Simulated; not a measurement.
# Geometry relaxation of Cu

Cu (1 atom in the cell), computed with DFT r2SCAN, scalar-relativistic, plane waves, PAW, no spin polarisation.

The structure derives from a Materials Project entry. Figures and captions count atoms from 1; the log counts them from 0 in places.

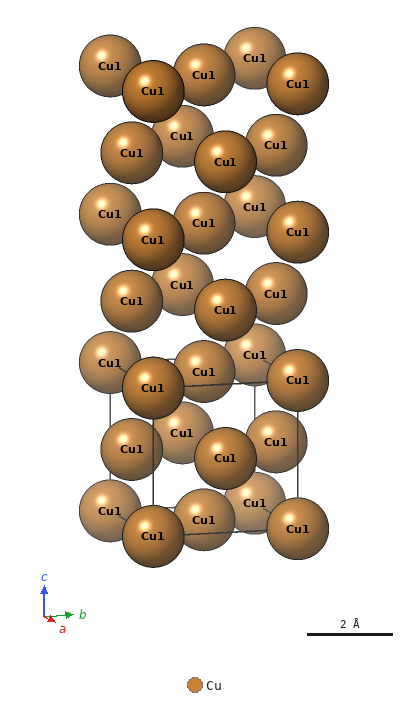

The starting structure (spheres-only view of the cell 4 times as large as that of the calculation, set on its symmetry axes, repeated 1 × 1 × 3, seen slightly off an axis; atoms are numbered from 1 in the order of the input). An atom can appear more than once, as a periodic image.

Results in brief:

- outcome: converged
- space group (tolerance 0.01 Å): Fm-3m (225)
- electrons treated: 19
- free energy: −6631.2395 eV
- Fermi energy: 17.229 eV
- gap on the k-point mesh: none (metallic)
- pressure: 0.00 GPa
- final volume: 11.44 Å³
- largest force (length of the vector) at the end: under 0.001 eV/Å
- final cell: a = 2.529 Å, b = 2.529 Å, c = 2.529 Å, α = 60.00°, β = 60.00°, γ = 60.00°
- hardware: 1 thread of Intel Xeon @ 2.50GHz (Skylake/Cascade Lake), 189 GiB of memory available, shared host
- wall time: 38 s
- peak memory: 0.41 GiB

Input file:
```yaml
crystal:
  lattice:
    - [0.0, 1.7887153358, 1.7887153358]
    - [1.7887153358, 0.0, 1.7887153358]
    - [1.7887153358, 1.7887153358, 0.0]
  atoms:
    - { symbol: Cu, position: [0.0, 0.0, 0.0] }
basis:
  ecutwfc: 500
kpoints:
  mp_grid: { grid: [20, 20, 20] }
hamiltonian:
  xc: r2scan
scf:
  occupations: { method: gaussian, width: 0.1 }
output:
  forces: true
  stress: true
  eigenvalues: true
  write_density: true
  write_potential: true
  elf: true
  volumetric_format: npy
relax:
  adjacent_minimum: "off"
  f_tol: 0.005
  max_steps: 80
  cell: { stress_tol: 0.05 }
```

Launch command:
```bash
dft run input.yaml --threads 1 --pin off --max-ram 2560MiB --backend cpu --events-out ev --progress --plain --runs-dir out
```

Output:
```
Engine: dft, x86_64-unknown-linux-gnu
Pseudopotentials: kind: paw
Pseudopotential: Cu, paw, valence charge 19, recommended cutoff 500 eV (meta_gga), Cu.paw
Functional definition: r2SCAN
  parameter k0 = 0.174
  parameter k1 = 0.065
  parameter a1 = 4.9479
  exchange = r2scan_x(k0 = k0, k1 = k1, a1 = a1)
  correlation = r2scan_c
Crystal: 1 atoms, lattice volume = 11.446 Å³
Basis set: ecut = 500 eV, 283 PW (Γ), exchange–correlation on 80×80×80 points (64 copies of the dense FFT grid, shifted against one another)
Bands: 14, of which v1, the nominal top of the filled ones, is band 10 counted from 1 (9 counted from 0)
Symmetry: 48 space group operations
Space group: Fm-3m (ITA 225), of the structure as read, at distance tolerance 2.3e-5 Å
k-points: 256 of 8000
Non-local potential: Cu, projectors of the file, l = 0: 3, l = 1: 2, l = 2: 3, l = 3: 1
PAW form: soft (Blöchl's): semilocal exchange-correlation on the pseudo side does not see the compensation charge
PAW frozen core: Cu, regenerated for the run's functional (the file was generated under x = pbe(κ = 0.804, μ = 0.2195149727645171), c = pbe(β = 0.06672455060314922))
PAW one-centre angular grid: Cu, 590 points (default); XC on 160 Gauss nodes
Initial density: superposition of atomic densities (neutral atoms: chi_scale 0, normalization atom), corrected by the library's trained network
Initial wavefunctions: pseudopotential atomic-orbital guess
Functional: x = r2scan, c = r2scan; τ floored in thin density (d = 2e-4 eV/Å³)
SCF iter   1: F=—  HF=-6631.258083 eV  |F-HF|=—  |Δ(HF+E_count)|=         —  Δρ=4.06e-2  dr2=1.03e-1  dr2_τ=7.57e-4  ethr=1.77e-3  ⟨swp⟩=5.1  Hψ=17846  notcnv=0
preconditioner: auto → none  [metal: Δε(μ)=0.083 eV  Ē_g=18.365 eV  σ=0.100 eV  W_gap=0.43  n_scr=0 (ndim 8)  ℏωp=36.4 eV  f_vac=0.000  D(μ)=0.22/eV (n_scr^D=0)]
SCF iter   2: F=—  HF=-6631.269284 eV  |F-HF|=—  |Δ(HF+E_count)|=   1.12e-2  Δρ=3.92e-2  dr2=9.44e-2  dr2_τ=1.10e-3  ethr=5.41e-4  ⟨swp⟩=2.7  Hψ=8293  notcnv=0  defer=104
SCF iter   3: F=—  HF=-6631.239523 eV  |F-HF|=—  |Δ(HF+E_count)|=   2.98e-2  Δρ=4.73e-3  dr2=1.47e-3  dr2_τ=9.78e-6  ethr=4.97e-4  ⟨swp⟩=2.1  Hψ=6070  notcnv=0  defer=104
SCF iter   4: F=—  HF=-6631.239445 eV  |F-HF|=—  |Δ(HF+E_count)|=   7.88e-5  Δρ=3.56e-4  dr2=1.26e-5  dr2_τ=6.13e-7  ethr=7.74e-6  ⟨swp⟩=1.3  Hψ=4359  notcnv=0  defer=104
SCF iter   5: F=—  HF=-6631.239449 eV  |F-HF|=—  |Δ(HF+E_count)|=   4.75e-6  Δρ=1.53e-4  dr2=1.36e-6  dr2_τ=2.54e-8  ethr=6.65e-8  ⟨swp⟩=2.3  Hψ=4757  notcnv=0  defer=104
SCF iter   6: F=—  HF=-6631.239452 eV  |F-HF|=—  |Δ(HF+E_count)|=   2.99e-6  Δρ=4.34e-5  dr2=1.37e-7  dr2_τ=1.23e-9  ethr=7.18e-9  ⟨swp⟩=2.0  Hψ=4914  notcnv=0  defer=104
SCF iter   7: F=-6631.239452 eV  HF=-6631.239452 eV  |F-HF|=8.00e-11  |Δ(HF+E_count)|=   2.27e-8  Δρ=1.31e-6  dr2=5.55e-11  dr2_τ=7.35e-12  ethr=5.26e-10  ⟨swp⟩=9.5  Hψ=22708  notcnv=0
SCF 1 converged in 7 iterations: F = -6631.239452 eV  dr2 = 5.55e-11
  greatest PAW one-centre occupation: 1.000 electrons in one spin orbital (limit 2), on the Cu atom at site 0 (counted from 0), in its partial waves of l = 0
relax step   1: F+E_penalty+E_count = -6631.23945243 eV  Δ(F+E_penalty+E_count) = +0.000e0 eV  max|allowed force component| = 0.000e0 eV/Å  Δτ_max = 0.0000 Å  P = -0.106 GPa  Ω = 11.446 Å³  (7 SCF iters, dr2 threshold 1.00e-7 eV, accepted)
Crystal: 1 atoms, lattice volume = 11.442 Å³
Initial density: handed on by an earlier stage of this run
Initial wavefunctions: those handed on with the density
iter 1 solved again at ethr=9.07e-9 eV; its pass at ethr=3.10e-3 eV (dr2=1.72e-6 eV) is discarded
SCF iter   1: F=—  HF=-6631.239455 eV  |F-HF|=—  |Δ(HF+E_count)|=         —  Δρ=1.55e-4  dr2=1.68e-6  dr2_τ=1.15e-6  ethr=9.07e-9  ⟨swp⟩=1.1  Hψ=20066  notcnv=0
preconditioner: auto → none  [metal: Δε(μ)=0.049 eV  Ē_g=18.142 eV  σ=0.100 eV  W_gap=0.26  n_scr=0 (ndim 8)  ℏωp=36.4 eV  f_vac=0.000  D(μ)=0.24/eV (n_scr^D=0)]
SCF iter   2: F=—  HF=-6631.239457 eV  |F-HF|=—  |Δ(HF+E_count)|=   2.19e-6  Δρ=2.09e-4  dr2=2.60e-6  dr2_τ=1.82e-8  ethr=8.83e-9  ⟨swp⟩=2.3  Hψ=5409  notcnv=0
SCF iter   3: F=-6631.239456 eV  HF=-6631.239456 eV  |F-HF|=2.01e-8  |Δ(HF+E_count)|=   7.20e-7  Δρ=1.78e-5  dr2=1.18e-8  dr2_τ=7.07e-11  ethr=1.47e-10  ⟨swp⟩=5.9  Hψ=19921  notcnv=0
SCF 2 converged in 3 iterations: F = -6631.239456 eV  dr2 = 1.18e-8
relax step   2: F+E_penalty+E_count = -6631.23945615 eV  Δ(F+E_penalty+E_count) = -3.715e-6 eV  max|allowed force component| = 0.000e0 eV/Å  Δτ_max = 0.0000 Å  P = -0.053 GPa  Ω = 11.442 Å³  energy of the carried Pulay correction = +1.919e-6 eV  (3 SCF iters, dr2 threshold 2.79e-8 eV, accepted)
Crystal: 1 atoms, lattice volume = 11.439 Å³
iter 1 solved again at ethr=8.05e-9 eV; its pass at ethr=3.10e-3 eV (dr2=1.53e-6 eV) is discarded
SCF iter   1: F=—  HF=-6631.239457 eV  |F-HF|=—  |Δ(HF+E_count)|=         —  Δρ=1.42e-4  dr2=1.49e-6  dr2_τ=1.19e-6  ethr=8.05e-9  ⟨swp⟩=1.2  Hψ=20192  notcnv=0
preconditioner: auto → none  [metal: Δε(μ)=0.049 eV  Ē_g=18.146 eV  σ=0.100 eV  W_gap=0.26  n_scr=0 (ndim 8)  ℏωp=36.4 eV  f_vac=0.000  D(μ)=0.24/eV (n_scr^D=0)]
SCF iter   2: F=—  HF=-6631.239459 eV  |F-HF|=—  |Δ(HF+E_count)|=   2.24e-6  Δρ=1.96e-4  dr2=2.23e-6  dr2_τ=1.56e-8  ethr=7.82e-9  ⟨swp⟩=2.1  Hψ=5171  notcnv=0
SCF iter   3: F=—  HF=-6631.239459 eV  |F-HF|=—  |Δ(HF+E_count)|=   6.11e-7  Δρ=2.17e-5  dr2=1.51e-8  dr2_τ=1.17e-10  ethr=7.82e-9  ⟨swp⟩=2.1  Hψ=4792  notcnv=0
SCF iter   4: F=-6631.239459 eV  HF=-6631.239459 eV  |F-HF|=2.59e-9  |Δ(HF+E_count)|=   3.67e-9  Δρ=4.17e-6  dr2=1.14e-9  dr2_τ=3.05e-11  ethr=3.74e-11  ⟨swp⟩=6.9  Hψ=18272  notcnv=0
SCF 3 converged in 4 iterations: F = -6631.239459 eV  dr2 = 1.14e-9
relax step   3: F+E_penalty+E_count = -6631.23945874 eV  Δ(F+E_penalty+E_count) = -2.592e-6 eV  max|allowed force component| = 0.000e0 eV/Å  Δτ_max = 0.0000 Å  P = -0.001 GPa  Ω = 11.439 Å³  energy of the carried Pulay correction = +3.871e-6 eV  (4 SCF iters, dr2 threshold 7.10e-9 eV, accepted)
Initial wavefunctions: pseudopotential atomic-orbital guess (no wavefunctions were taken with the density)
iter 1 solved again at ethr=6.68e-11 eV; its pass at ethr=3.10e-3 eV (dr2=1.27e-8 eV) is discarded
SCF iter   1: F=—  HF=-6631.239454 eV  |F-HF|=—  |Δ(HF+E_count)|=         —  Δρ=4.48e-6  dr2=1.37e-9  dr2_τ=1.33e-10  ethr=6.68e-11  ⟨swp⟩=4.1  Hψ=31272  notcnv=0
preconditioner: auto → none  [metal: Δε(μ)=0.049 eV  Ē_g=18.147 eV  σ=0.100 eV  W_gap=0.26  n_scr=0 (ndim 8)  ℏωp=36.4 eV  f_vac=0.000  D(μ)=0.24/eV (n_scr^D=0)]
SCF iter   2: F=—  HF=-6631.239454 eV  |F-HF|=—  |Δ(HF+E_count)|=   2.35e-9  Δρ=6.26e-6  dr2=1.51e-9  dr2_τ=2.24e-11  ethr=7.23e-12  ⟨swp⟩=2.1  Hψ=5114  notcnv=0
SCF iter   3: F=—  HF=-6631.239454 eV  |F-HF|=—  |Δ(HF+E_count)|=  7.23e-10  Δρ=1.67e-6  dr2=2.48e-10  dr2_τ=3.92e-12  ethr=7.23e-12  ⟨swp⟩=2.0  Hψ=4963  notcnv=0
SCF iter   4: F=—  HF=-6631.239454 eV  |F-HF|=—  |Δ(HF+E_count)|=  4.27e-10  Δρ=1.85e-6  dr2=1.51e-10  dr2_τ=4.05e-12  ethr=1.30e-12  ⟨swp⟩=2.0  Hψ=5836  notcnv=0
SCF iter   5: F=—  HF=-6631.239454 eV  |F-HF|=—  |Δ(HF+E_count)|=  2.91e-11  Δρ=9.14e-7  dr2=3.60e-11  dr2_τ=5.62e-13  ethr=1.00e-12  ⟨swp⟩=1.3  Hψ=3957  notcnv=0
SCF iter   6: F=-6631.239454 eV  HF=-6631.239454 eV  |F-HF|=9.09e-13  |Δ(HF+E_count)|=  1.18e-11  Δρ=3.20e-7  dr2=4.90e-12  dr2_τ=4.94e-14  ethr=1.00e-12  ⟨swp⟩=4.0  Hψ=14353  notcnv=0
SCF 4 converged in 6 iterations: F = -6631.239454 eV  dr2 = 4.90e-12
relax step   4: F+E_penalty+E_count = -6631.23945377 eV  Δ(F+E_penalty+E_count) = +4.971e-6 eV  max|allowed force component| = 0.000e0 eV/Å  Δτ_max = 0.0000 Å  P = -0.001 GPa  Ω = 11.439 Å³  stress off target by 8.45e-4 GPa  SCF on the basis re-selected at this cell (its energy is not comparable with the rows above)  (6 SCF iters)
```

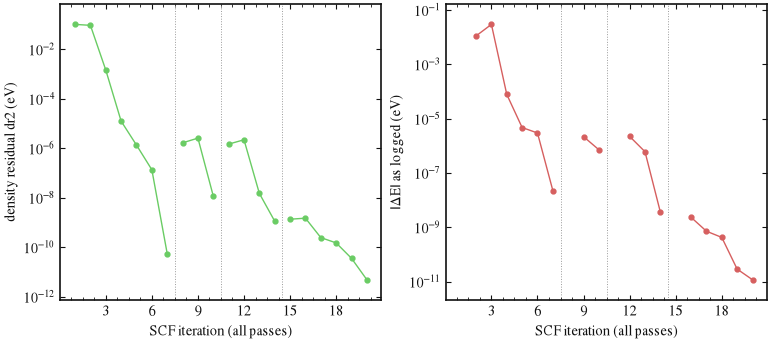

Convergence of the self-consistent field: density residual dr2 and size of the energy change against the SCF iteration. The dotted lines part the SCF passes of the relaxation: geometry steps, rejected trials and re-solves on a re-selected basis. The passes take 7, 3, 4 and 6 iterations.

```
basis re-selected at this cell: Δ(F+E_penalty+E_count) = +4.971e-6 eV, ΔP = -0.000 GPa vs the last step (what re-selecting the basis moved, of the pressure what is left beyond the Pulay correction that the steps carried, after the strain that the cell walked since its last selection, with what the two solves' SCF thresholds leave and, on support functions, any second-order correction that the steps lacked; it is no measure of the basis error at this ecutwfc). This SCF's stress stands 8.45e-4 GPa from its target on what of the cell is left free (relax.cell.stress_tol is 5.00e-2 GPa) and its largest allowed force component is 0.00e0 eV/Å (relax.f_tol is 5.00e-3 eV/Å): within both
SCF converged after 6 iterations
Free energy (F): -6631.239454 eV
Harris-Foulkes:  -6631.239454 eV  (|F-HF|=9.09e-13)
Internal energy: -6631.238241 eV  (E = F + TS)
E sigma→0 (E₀):  -6631.238848 eV
Entropy (-TS):   -0.001213 eV (-1.213 meV/atom)
Fermi energy:    17.228810 eV
--- Per-component energies (eV) ---
  E_band       = -374.720700
  E_kinetic    = 300.030473
  E_local      = -4001.863373  (includes V_loc(G=0)·N_el)
  E_nonlocal   = 395.367038
  E_hartree    = 1769.367290
  E_xc         = -83.935844
  E_vxc        = -124.878873  (∫ρ·V_xc dr)
  E_paw        = -1678.114925  (= ΣΔE_a)
  E_vpaw       = -491.102372  (= ΣTr[D̂ρ^β])
  E_aug_tail   = 0.000154  (compensation charges beyond the density's cutoff)
  E_vtau       = 8.991861  (kinetic-family band-sum trace: ∫τ·v_τ [+ j·A + Jᵃ·Aᵃ] dr)
  E_ewald      = -3331.787945
  E_core_change = -0.301108  (= ΣΔE_core)
  E_smearing   = -0.001213  (= −TS)
  E_closure    = 0.000000  (closes the sum)
  Σ components = -6631.239454   (vs F -6631.239454, Δ=0.00e0)
--- Forces (eV/Å), atoms counted from 1 ---
  atom   1  Cu     0.00000000    -0.00000000    -0.00000000
  max |Σ_I F_I| component: 1.64e-31 eV/Å
--- Stress (GPa, compression-positive) ---
       -0.000845       0.000000       0.000000
        0.000000      -0.000845       0.000000
        0.000000       0.000000      -0.000845
  P = ⅓ Tr σ = -0.0008 GPa (-0.008 kbar)
--- Band table (eV; the first three rows and the last of 256) ---
  k-point 0: bands = ["-99.2614", "-55.0147", "-55.0147", "-55.0147", "7.2715", "14.0465", "14.0465", "14.0465", "14.9104", "14.9104", "40.9070", "44.0025", "44.0025", "44.0025"]
  k-point 1: bands = ["-99.2610", "-55.0178", "-55.0151", "-55.0151", "7.3688", "14.0248", "14.0653", "14.0653", "14.9028", "14.9028", "40.4319", "42.6565", "43.6715", "43.6715"]
  k-point 2: bands = ["-99.2598", "-55.0267", "-55.0165", "-55.0165", "7.6579", "13.9646", "14.1155", "14.1155", "14.8858", "14.8858", "38.4361", "41.8411", "43.0398", "43.0398"]
  k-point 255: bands = ["-99.2398", "-55.0977", "-55.0977", "-55.0628", "12.7910", "13.4722", "13.4722", "14.8644", "15.6995", "23.8243", "23.8243", "25.9830", "26.8865", "47.0513"]
--- Relaxed structure (3 steps of the walk, 3 accepted, 1 SCFs on fresh bases) ---
  F+E_penalty+E_count = -6631.23945377 eV   max|allowed force component| = 0.000e0 eV/Å   (the final SCF, on the basis selected at the relaxed cell)
  cell:  # Å, volume = 11.4386 Å³
    - [2.3181703572512043e-35, 1.7883311165814788, 1.7883311165814788]
    - [1.7883311165814788, -2.8303199338974723e-34, 1.7883311165814788]
    - [1.7883311165814788, 1.7883311165814788, -2.029254303872298e-34]
  atoms:
    - { symbol: Cu, position: [0.0, 0.0, 0.0] }
```

Trajectory as extended XYZ (Å, eV, eV/Å), 4 frames, from step=1 to step=4:
```
1
Lattice="0.0000 1.7887 1.7887 1.7887 0.0000 1.7887 1.7887 1.7887 0.0000" Properties=species:S:1:pos:R:3:forces:R:3 step=1 energy=-6631.23945 pressure_GPa=-0.11
Cu    0.0000    0.0000    0.0000    0.0000   0.0000   0.0000
1
Lattice="0.0000 1.7885 1.7885 1.7885 0.0000 1.7885 1.7885 1.7885 0.0000" Properties=species:S:1:pos:R:3:forces:R:3 step=2 energy=-6631.23946 pressure_GPa=-0.05
Cu    0.0000    0.0000    0.0000    0.0000   0.0000   0.0000
1
Lattice="0.0000 1.7883 1.7883 1.7883 0.0000 1.7883 1.7883 1.7883 0.0000" Properties=species:S:1:pos:R:3:forces:R:3 step=3 energy=-6631.23946 pressure_GPa=-0.00
Cu    0.0000    0.0000    0.0000    0.0000   0.0000   0.0000
1
Lattice="0.0000 1.7883 1.7883 1.7883 0.0000 1.7883 1.7883 1.7883 0.0000" Properties=species:S:1:pos:R:3:forces:R:3 step=4 energy=-6631.23945 pressure_GPa=-0.00
Cu    0.0000    0.0000    0.0000    0.0000   0.0000   0.0000
```

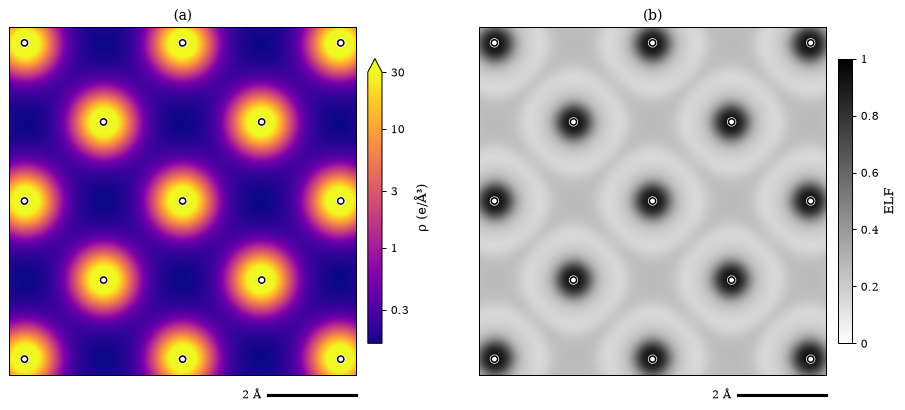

(a) valence charge density (pseudo); (b) electron localisation function on the (010) plane of the conventional cell. Circles mark the nuclei in the plane (Cu). Cu–Cu (2.53 Å): ρ at the midpoint is about 0.28 e/Å³; the ELF is about 0.20 at the midpoint; no localised pair between them. Away from the nuclei the density in this plane falls to 0.16 e/Å³ at its lowest. The strong features right at Cu lie inside the PAW spheres (semicore, d or f shells) and say nothing about bonding. The plotted fields are those of the smooth pseudo-waves, so they aren't physical inside the PAW spheres.

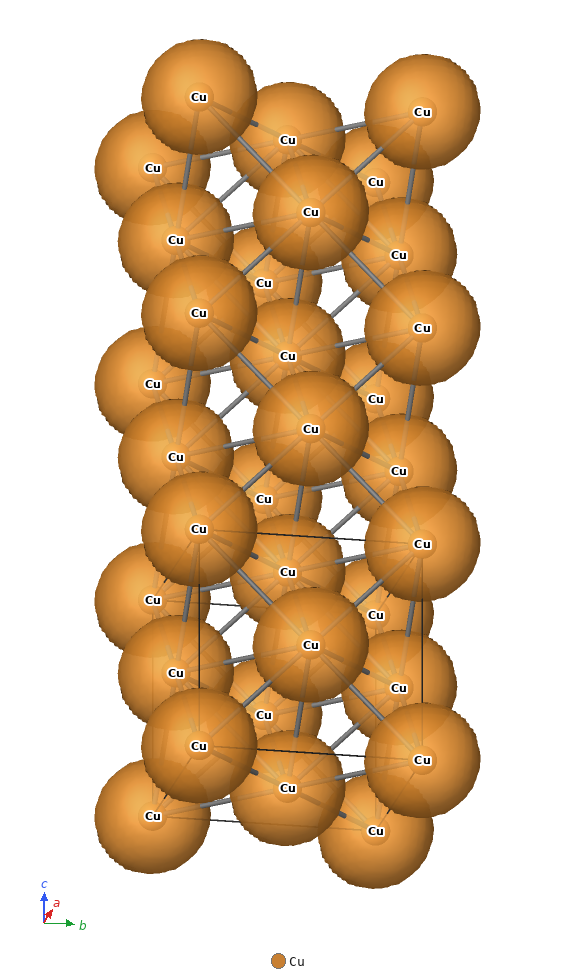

Isosurface of the valence pseudo-density at 0.6 e/Å³ (orange), seen at an oblique angle. Sticks mark near contacts. The outline is the cell set on symmetry axes. At this value the density breaks into separate islands; it holds about 85 % of the electrons treated as valence (semicore included). It is pinched off along the Cu–Cu (2.53 Å) contacts. On the grid the lowest density along these lines, outside the cores, is 0.28 e/Å³ (Cu–Cu, 2.53 Å).
